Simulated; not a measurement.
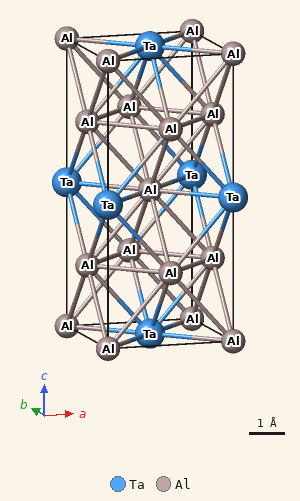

Normal modes of a crystal of TaAl$_{3}$ at 0.98 times its rest volume, space group I4/mmm (No. 139), at the zone centre. The picture is a ball-and-stick view of the conventional cell (2 times the calculation's cell), seen slightly off an axis. Lengths and directions refer to the drawn axes.

These are results of DFT PBEsol, scalar-relativistic, plane waves, PAW, not measurements.

The input:
```yaml
crystal:
  lattice:
    - [-1.9024041843, 1.9024041843, 4.223508322]
    - [1.9024041843, -1.9024041843, 4.223508322]
    - [1.9024041843, 1.9024041843, -4.223508322]
  atoms:
    - { symbol: Ta, position: [0.5, 0.5, 0.0] }
    - { symbol: Al, position: [0.0, 0.0, 0.0] }
    - { symbol: Al, position: [0.75, 0.25, 0.5] }
    - { symbol: Al, position: [0.25, 0.75, 0.5] }
basis:
  ecutwfc: 420
kpoints:
  mp_grid: { grid: [16, 16, 16] }
hamiltonian:
  xc: pbesol
scf:
  occupations: { method: fermi_dirac, width: 0.15 }
output:
  eigenvalues: true
phonons:
  method: dfpt
  eigenvectors: true
```

Launched with:
```bash
dft run input.yaml --threads 1 --pin off --max-ram 3072MiB --backend cpu --events-out ev --progress --plain --runs-dir out
```

The frequencies depend somewhat on the k-mesh and the smearing.

> List the optical modes.

The calculation's cell holds 4 atoms, so there are 9 optical modes, in 6 levels. The optical modes span 2A₂u + 2E_u + B₁g + E_g. No level is unstable.

```csv
level,symmetry,frequency (cm⁻¹),activity
1,A₂u,168,infrared-active
2,E_u,215,infrared-active
3,B₁g,296,Raman-active
4,A₂u,326,infrared-active
5,E_u,345,infrared-active
6,E_g,371,Raman-active
```

In this calculation the crystal has no gap, so free carriers would screen its infrared response.

The modes drawn as arrows (one member of each degenerate set):

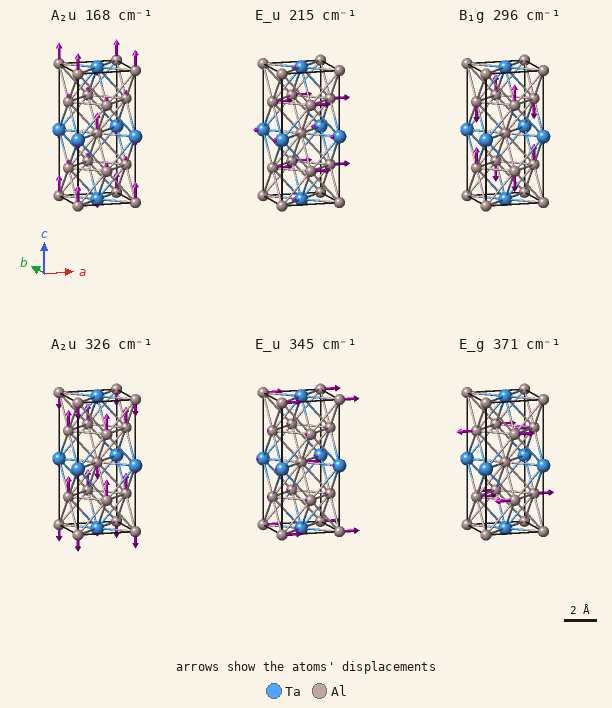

Timing: a run of the PBEsol phonon calculation behind this took 7 min of wall time on one thread of Arm Neoverse V1, with a peak memory of 2 GiB. The host was shared with other jobs. The program was a development build.
